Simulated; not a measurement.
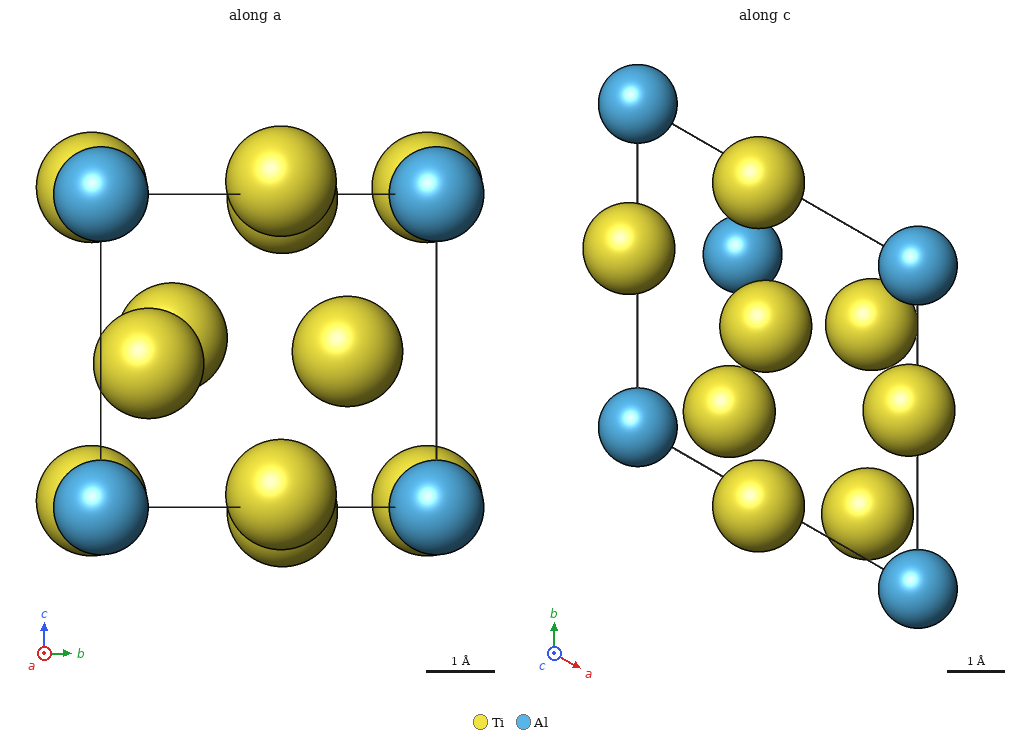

The figure gives a spheres-only picture of the atoms, viewed along the a axis and along the c axis. Thin lines show the unit cell, with boundary atoms drawn in all their periodic places. A few atoms beyond the faces are included.

Ti₃Al, a = 5.76 Å, b = 5.76 Å, c = 4.65 Å, α = 90.00°, β = 90.00°, γ = 120.00°.

Computational set-up: unnamed code, DFT PBE, scalar-relativistic, plane waves, PAW, a basis cut at 420 eV, the zone sampled with 6×6×8 points, Gaussian smearing of 0.15 eV, no spin polarisation.

**Classify it as metallic or gapped, with the value.**

No gap: in this calculation bands cross the Fermi level.

**How far is the cell from zero pressure?**

The computed pressure is 5.8 GPa (compressed: it would expand). The stress isn't hydrostatic: its largest component is 7.4 GPa in size.

The model was built from a structure as deposited in the Crystallography Open Database. The cell was then strained or its atoms displaced on purpose. The program was used for an electronic-structure calculation on it.

At this level of theory the run's own cell isn't at rest (compressed, at 6 GPa and forces up to 3.1 eV/Å), so its distances can differ from those at equilibrium, the more so the softer the solid.

The PBE single point behind this (8 atoms in its input) needed 29 s on 2 threads of Intel Xeon Platinum 8488C (Sapphire Rapids), with a peak memory of 0.88 GiB. Launch command: `dft run input.yaml --threads 2 --pin off --max-ram 5120MiB --backend cpu --events-out ev --progress --plain --runs-dir out`. The host was shared with other jobs. The program was a development build.
